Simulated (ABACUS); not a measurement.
# Electronic-structure run of MoSe2 (part 3 of 3)

Continued. System: MoSe2 (P6₃/mmc, 6 atoms in the cell). Method: Kohn-Sham DFT of a periodic cell, LDA, PseudoDojo NC SR 0.4.1 LDA stringent, no spin polarisation (ABACUS 3.10.1); cutoff 1428.6 eV, 7×7×2 k-mesh, fermi-dirac of 0.05 eV. The structure derives from an entry of the Crystallography Open Database.

Geometry of the input (Å; fractional positions):
```
3.2880  0.0000  0.0000
-1.6440  2.8475  0.0000
0.0000  0.0000  12.9000
Mo 0.6667  0.3333  0.7500
Mo 0.3333  0.6667  0.2500
Se 0.6667  0.3333  0.3750
Se 0.3333  0.6667  0.8750
Se 0.6667  0.3333  0.1250
Se 0.3333  0.6667  0.6250
```

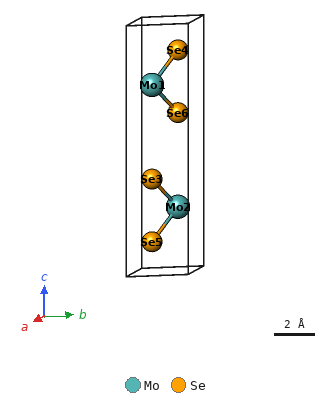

**Figure 1.** The input geometry (ball-and-stick view of the cell of the calculation, seen slightly off an axis; atoms are numbered from 1 in the order of the input). An atom can appear more than once, as a periodic image.

Log, continued:
```
      69        16.6940    1.29872e-26
      70        17.0120    2.24659e-29
      71        20.2931    7.11467e-58
      72        20.3038    5.74514e-58
      73        20.9933    5.89297e-64
      74        21.1551    2.31766e-65
      75        21.2161    6.84529e-66
      76        22.0217    6.88211e-73
      77        22.9117    1.28082e-80
      78        23.1149    2.20098e-82
      79        24.3910        0.00000
      80        24.6932        0.00000
      81        25.0467        0.00000

 4/16 kpoint (Cartesian) = -0.42857 0.24744 0.0000 (3722 pws)
       1       -193.828       0.122449
       2       -193.828       0.122449
       3       -193.828       0.122449
       4       -193.828       0.122449
       5       -133.898       0.122449
       6       -133.898       0.122449
       7       -133.898       0.122449
       8       -133.898       0.122449
       9       -133.898       0.122449
      10       -133.898       0.122449
      11       -133.898       0.122449
      12       -133.898       0.122449
      13       -133.845       0.122449
      14       -133.845       0.122449
      15       -133.845       0.122449
      16       -133.845       0.122449
      17       -47.7344       0.122449
      18       -47.7344       0.122449
      19       -34.6365       0.122449
      20       -34.6364       0.122449
      21       -34.6352       0.122449
      22       -34.6352       0.122449
      23       -34.6320       0.122449
      24       -34.6320       0.122449
      25       -34.6316       0.122449
      26       -34.6316       0.122449
      27       -34.5932       0.122449
      28       -34.5931       0.122449
      29       -34.5931       0.122449
      30       -34.5929       0.122449
      31       -34.5924       0.122449
      32       -34.5922       0.122449
      33       -34.5914       0.122449
      34       -34.5912       0.122449
      35       -34.5730       0.122449
      36       -34.5729       0.122449
      37       -34.5695       0.122449
      38       -34.5694       0.122449
      39       -22.0743       0.122449
      40       -22.0743       0.122449
      41       -21.9323       0.122449
      42       -21.9323       0.122449
      43       -21.8668       0.122449
      44       -21.8668       0.122449
      45      0.0400171       0.122449
      46       0.161434       0.122449
      47       0.335198       0.122449
      48       0.463368       0.122449
      49        7.01717       0.122449
      50        7.29543       0.122449
      51        8.00428       0.122449
      52        8.20166       0.122449
      53        8.56946       0.122449
      54        9.21582       0.122449
      55        9.91101       0.122449
      56        9.98794       0.122449
      57        10.9184       0.122449
      58        11.2725       0.122449
      59        11.8934       0.122449
      60        11.9328       0.122449
      61        12.1128       0.122449
      62        12.1163       0.122449
      63        14.7598    8.20330e-10
      64        14.8355    1.80415e-10
      65        14.9731    1.15080e-11
      66        15.3812    3.28060e-15
      67        15.9994    1.40149e-20
      68        16.9220    1.35833e-28
      69        17.1717    9.21052e-31
      70        17.3676    1.83090e-32
      71        18.3794    2.97853e-41
      72        19.0149    9.00603e-47
      73        19.9427    7.85707e-55
      74        20.5386    5.24634e-60
      75        20.5715    2.71684e-60
      76        21.6238    1.96583e-69
      77        21.8456    2.32768e-71
      78        22.5025    4.58602e-77
      79        23.5624    2.85277e-86
      80        23.8945        0.00000
      81        24.9160        0.00000

 5/16 kpoint (Cartesian) = -0.14286 0.24744 0.0000 (3701 pws)
       1       -193.828       0.122449
       2       -193.828       0.122449
       3       -193.828       0.122449
       4       -193.828       0.122449
       5       -133.898       0.122449
       6       -133.898       0.122449
       7       -133.898       0.122449
       8       -133.898       0.122449
       9       -133.898       0.122449
      10       -133.898       0.122449
      11       -133.898       0.122449
      12       -133.898       0.122449
      13       -133.845       0.122449
      14       -133.845       0.122449
      15       -133.845       0.122449
      16       -133.845       0.122449
      17       -47.7458       0.122449
      18       -47.7458       0.122449
      19       -34.6359       0.122449
      20       -34.6359       0.122449
      21       -34.6356       0.122449
      22       -34.6356       0.122449
      23       -34.6342       0.122449
      24       -34.6342       0.122449
      25       -34.6338       0.122449
      26       -34.6338       0.122449
      27       -34.5929       0.122449
      28       -34.5927       0.122449
      29       -34.5922       0.122449
      30       -34.5921       0.122449
      31       -34.5921       0.122449
      32       -34.5920       0.122449
      33       -34.5913       0.122449
      34       -34.5911       0.122449
      35       -34.5740       0.122449
      36       -34.5738       0.122449
      37       -34.5706       0.122449
      38       -34.5704       0.122449
      39       -21.9621       0.122449
      40       -21.9621       0.122449
      41       -21.9393       0.122449
      42       -21.9393       0.122449
      43       -21.8452       0.122449
      44       -21.8452       0.122449
      45      -0.925756       0.122449
      46      -0.714305       0.122449
      47      -0.181600       0.122449
      48       0.105641       0.122449
      49        7.52871       0.122449
      50        8.39406       0.122449
      51        9.10581       0.122449
      52        9.14962       0.122449
      53        9.18315       0.122449
      54        9.81399       0.122449
      55        9.98742       0.122449
      56        10.2938       0.122449
      57        11.0398       0.122449
      58        11.0600       0.122449
      59        11.8645       0.122449
      60        12.1242       0.122449
      61        12.1898       0.122449
      62        12.3396       0.122449
      63        14.3815    1.58226e-06
      64        14.9646    1.36448e-11
      65        15.1257    5.43646e-13
      66        15.1558    2.97836e-13
      67        15.5704    7.45818e-17
      68        15.5991    4.20356e-17
      69        16.6687    2.15371e-26
      70        17.0913    4.60109e-30
      71        20.8387    1.29681e-62
      72        21.4454    6.97257e-68
      73        21.9577    2.47437e-72
      74        22.1524    5.04192e-74
      75        22.3689    6.63541e-76
      76        22.4150    2.63991e-76
      77        22.5690    1.21360e-77
      78        22.6134    4.98889e-78
      79        23.7553    6.02186e-88
      80        24.2762        0.00000
      81        24.5089        0.00000

 6/16 kpoint (Cartesian) = -0.28571 0.32991 0.0000 (3707 pws)
       1       -193.828       0.244898
       2       -193.828       0.244898
       3       -193.828       0.244898
       4       -193.828       0.244898
       5       -133.898       0.244898
       6       -133.898       0.244898
       7       -133.898       0.244898
       8       -133.898       0.244898
       9       -133.898       0.244898
      10       -133.898       0.244898
      11       -133.898       0.244898
      12       -133.898       0.244898
      13       -133.845       0.244898
      14       -133.845       0.244898
      15       -133.845       0.244898
      16       -133.845       0.244898
      17       -47.7363       0.244898
      18       -47.7363       0.244898
      19       -34.6359       0.244898
      20       -34.6358       0.244898
      21       -34.6349       0.244898
      22       -34.6349       0.244898
      23       -34.6327       0.244898
      24       -34.6327       0.244898
      25       -34.6325       0.244898
      26       -34.6325       0.244898
      27       -34.5935       0.244898
      28       -34.5932       0.244898
      29       -34.5929       0.244898
      30       -34.5928       0.244898
      31       -34.5920       0.244898
      32       -34.5919       0.244898
      33       -34.5916       0.244898
      34       -34.5913       0.244898
      35       -34.5731       0.244898
      36       -34.5730       0.244898
      37       -34.5697       0.244898
      38       -34.5696       0.244898
      39       -22.0311       0.244898
      40       -22.0311       0.244898
      41       -21.9373       0.244898
      42       -21.9372       0.244898
      43       -21.8849       0.244898
      44       -21.8849       0.244898
      45      -0.160318       0.244898
      46    -0.00575915       0.244898
      47       0.234452       0.244898
      48       0.412546       0.244898
      49        7.50820       0.244898
      50        7.79830       0.244898
      51        8.34613       0.244898
      52        8.47026       0.244898
      53        8.80376       0.244898
      54        9.32160       0.244898
      55        9.47862       0.244898
      56        9.94285       0.244898
      57        10.7068       0.244898
      58        10.8602       0.244898
      59        11.3932       0.244898
      60        11.6144       0.244898
      61        12.1725       0.244898
      62        12.2171       0.244898
      63        14.3888    2.73402e-06
      64        15.0201    8.98567e-12
      65        15.1026    1.72625e-12
      66        15.3672    8.68406e-15
      67        15.4057    4.02477e-15
      68        16.2468    1.98945e-22
      69        16.7309    1.24068e-26
      70        17.6064    3.08643e-34
      71        19.6231    9.38886e-52
      72        20.3113    9.89512e-58
      73        21.0461    4.10001e-64
      74        21.2807    3.75881e-66
      75        21.7777    1.81119e-70
      76        22.5811    1.90407e-77
      77        22.6625    3.74080e-78
      78        22.8381    1.11481e-79
      79        23.2616    2.33753e-83
      80        23.7710    8.80112e-88
      81        24.2571        0.00000

[... levels at 10 further k points ...]

------------------------------------------------------------------------------------------
 TOTAL-FORCE (eV/Angstrom)
------------------------------------------------------------------------------------------
                       Mo1         0.0000000000         0.0000000000         0.0000000000
                       Mo2         0.0000000000         0.0000000000         0.0000000000
                       Se1         0.0000000000         0.0000000000         0.6225230089
                       Se2         0.0000000000         0.0000000000         0.6225230089
                       Se3         0.0000000000         0.0000000000        -0.6225230089
                       Se4         0.0000000000         0.0000000000        -0.6225230089
------------------------------------------------------------------------------------------

----------------------------------------------------------------
 TOTAL-STRESS (KBAR)
----------------------------------------------------------------
        -9.5391574189        -0.0000000000        -0.0000000000
         0.0000000000        -9.5391574189         0.0000000000
         0.0000000000         0.0000000000        41.9253452290
----------------------------------------------------------------
 TOTAL-PRESSURE: 7.615677 KBAR

 --------------------------------------------
 !FINAL_ETOT_IS -41001.5113959647569573 eV
 --------------------------------------------
```

Standard output:
```
ABACUS v3.10.1

               Atomic-orbital Based Ab-initio Computation at UStc

 dft_functional readin is: pz
 dft_functional in pseudopot file is: SLAPWNOGXNOGC
 Please make sure this is what you need
 dft_functional readin is: pz
 dft_functional in pseudopot file is: SLAPWNOGXNOGC
 Please make sure this is what you need

%%%%%%%%%%%%%%%%%%%%%%%%%%%%%%%%%%%%%%%%%%%%%%%%%%%%%%%%%%%%%%%%%%%%%%%%%%%%%%%%%%%%%%%%%%%%%%%%%%%%%%%%%
 Warning: the number of valence electrons in pseudopotential > 6 for Mo: [Kr] 4d5 5s1
 Warning: the number of valence electrons in pseudopotential > 6 for Se: [Ar] 3d10 4s2 4p4
 Pseudopotentials with additional electrons can yield (more) accurate outcomes, but may be less efficient.
 If you're confident that your chosen pseudopotential is appropriate, you can safely ignore this warning.
%%%%%%%%%%%%%%%%%%%%%%%%%%%%%%%%%%%%%%%%%%%%%%%%%%%%%%%%%%%%%%%%%%%%%%%%%%%%%%%%%%%%%%%%%%%%%%%%%%%%%%%%%

 UNIFORM GRID DIM        : 45 * 45 * 160
 UNIFORM GRID DIM(BIG)   : 45 * 45 * 160
 ---------------------------------------------------------
 Self-consistent calculations for electrons
 ---------------------------------------------------------
 SPIN    KPOINTS         PROCESSORS  THREADS
 1       16              4           4
 ---------------------------------------------------------
 Use plane wave basis
 ---------------------------------------------------------
 ELEMENT NATOM       XC
 Mo      2
 Se      4
 ---------------------------------------------------------
 Initial plane wave basis and FFT box
 ---------------------------------------------------------
 -------------------------------------------
 SELF-CONSISTENT :
 -------------------------------------------
 START CHARGE      : atomic
 ITER       ETOT/eV          EDIFF/eV         DRHO     TIME/s
 DA1     -4.09971881e+04   0.00000000e+00   6.9739e-01  35.18
 DA2     -4.09941824e+04   3.00570123e+00   3.4220e+00  20.96
 DA3     -4.10013427e+04  -7.16029891e+00   1.2595e-01  14.49
 DA4     -4.10015067e+04  -1.64079675e-01   1.3715e-03  12.84
 DA5     -4.10015110e+04  -4.29791549e-03   1.7149e-04  19.54
 DA6     -4.10015114e+04  -3.40870379e-04   9.4595e-07  18.67
 DA7     -4.10015114e+04  -8.50637310e-06   7.7448e-08  26.97
 DA8     -4.10015114e+04   1.36828936e-07   4.8647e-08  16.59
 DA9     -4.10015114e+04  -9.46634734e-08   1.0613e-09  16.41
----------------------------------------------------------------
 TOTAL-STRESS (KBAR)
----------------------------------------------------------------
        -9.5391574189        -0.0000000000        -0.0000000000
         0.0000000000        -9.5391574189         0.0000000000
         0.0000000000         0.0000000000        41.9253452290
----------------------------------------------------------------
 TOTAL-PRESSURE: 7.615677 KBAR
```

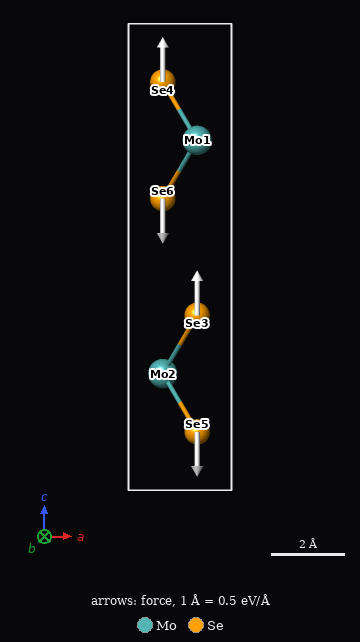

**Figure 2.** Forces on the atoms as white arrows (ball-and-stick view of the cell of the calculation, along the b axis; atoms are numbered from 1 in the order of the input). The largest act on all 4 Se atoms (0.62 eV/Å). The geometry is not a stationary point of this energy.

Summary:

- outcome: converged
- space group (tolerance 0.01 Å): P6₃/mmc (194)
- electrons treated: 124
- free energy: −41001.5114 eV
- Fermi energy: 13.819 eV
- gap on the k-point mesh: 0.98 eV
- pressure: 0.76 GPa
- largest force (length of the vector): 0.623 eV/Å
- hardware: 4 threads of Intel Xeon @ 2.50GHz (Skylake/Cascade Lake), 32 GiB of memory available, shared host
- wall time: 3.2 min (CPU time 13 min)
- peak memory: 0.84 GiB
